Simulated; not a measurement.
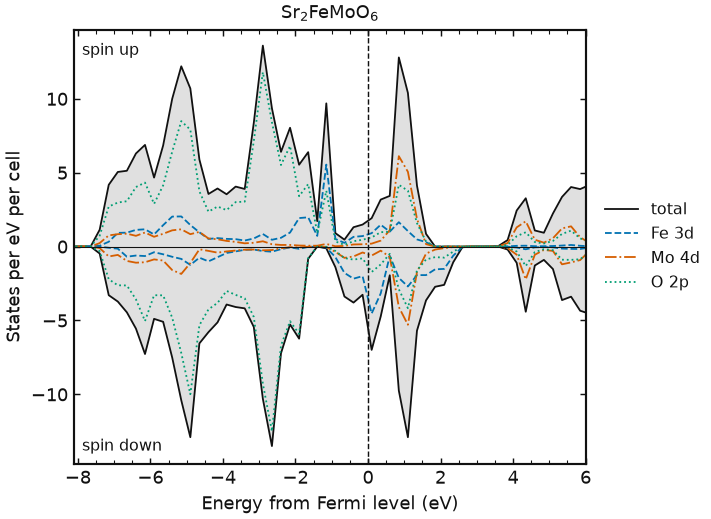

Density of states. Energies are counted from the Fermi level. The partial curves are projected on Löwdin-orthogonalised atomic shells. Spin-down states are drawn negative.

The material is Sr$_{2}$FeMoO$_{6}$, space group I4/mmm (No. 139), 20 atoms in the cell, a database entry, rescaled, cell charge +2 e.

Level of theory: DFT with PBE, PAW plane waves, spin-polarised, 3×3×5 k mesh, 420 eV cutoff.

Q: What is the density of states at the Fermi level?

A: It is a metal. The density of states at the Fermi level is about 6.8 per eV and cell (mean within 0.25 eV), or 0.34 per atom.

Q: Is the cell magnetic? Give the net moment.

A: The two spin channels differ: the cell has a net moment of 3.8 μB, with spin up in the majority.

Q: Where is the centre of the Fe 3d band?

A: Over the range shown, the centre of the Fe 3d weight lies 1.7 eV below the Fermi level, and about 60 % of the shell is filled.

The atoms aren't at rest in this cell (largest force 2.6 eV/Å), so the relaxed material can differ. Some starting moments didn't survive the run. The cell carries a charge of +2 e on a uniform background.

Time and hardware: the run behind this (20 atoms in its input) needed 88 s on 4 threads (processor not recorded). The program was a development build.
